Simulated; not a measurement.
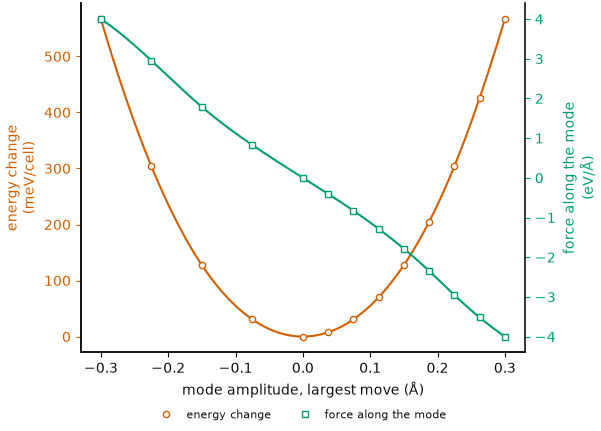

The plot gives the computed energy change and force along the mode against mode amplitude for ZrS, space group Fm-3m (No. 225).

Structure:
```
CELL_PARAMETERS angstrom
0.00000 2.58308 2.58308
2.58308 0.00000 2.58308
2.58308 2.58308 0.00000
ATOMIC_POSITIONS crystal
Zr 0.00000 0.00000 0.00000
S 0.50000 0.50000 0.50000
```

Displacement pattern for amplitude 1 (x, y, z for each atom, in the order of the cell):
```tsv
atom	x	y	z
Zr1	-0.20	-0.20	-0.20
S2	0.58	0.58	0.58
```

How it was computed, with an electronic-structure code: a normal mode of the cell frozen into a crystal at growing amplitude, by plane-wave density functional theory with PAW datasets, free energies less that of the undisturbed cell; scalar-relativistic. Level: PBEsol, no spin polarisation.

| setting | value |
| --- | --- |
| wave cutoff | 420 eV |
| k mesh | 20×20×20 |
| occupations | Gaussian |
| smearing width | 0.15 eV |
| k shift | (0, 0, 0) (mesh steps) |
| start | relaxed |

The points at mode amplitude −0.225, −0.075, 0.15 and 0.3 follow from computed ones by symmetry.

Is the starting structure at a minimum along this coordinate?

Answer. Yes: the energy rises on both sides of the starting structure, which is therefore a minimum along this path.

How does the force along the mode vary with mode amplitude?

Answer. It falls from 4.00 eV/Å at mode amplitude −0.3000 Å to −4.00 eV/Å at 0.3000 Å, and changes sign near 0.000 Å.

What does the calculation give for the harmonic force constant k (E = k x²/2 near the start)?

Answer. 10.7 eV/Å².

What does the calculation give for the phonon wavenumber?

Answer. 260 cm⁻¹.

Cost: 9 of the runs behind this (PBEsol single point; inputs of 2 atoms) took 5.3 to 27 s of wall time each (median 23 s), on 1 to 2 threads of Intel Xeon 6975P-C (Granite Rapids) or Intel Xeon at 2.7 GHz. Launch command of the longest: `dft run input.yaml --threads 2 --pin off --max-ram 5120MiB --backend cpu --events-out ev --progress --plain --runs-dir out`. The hosts were shared, and the program was a development build.
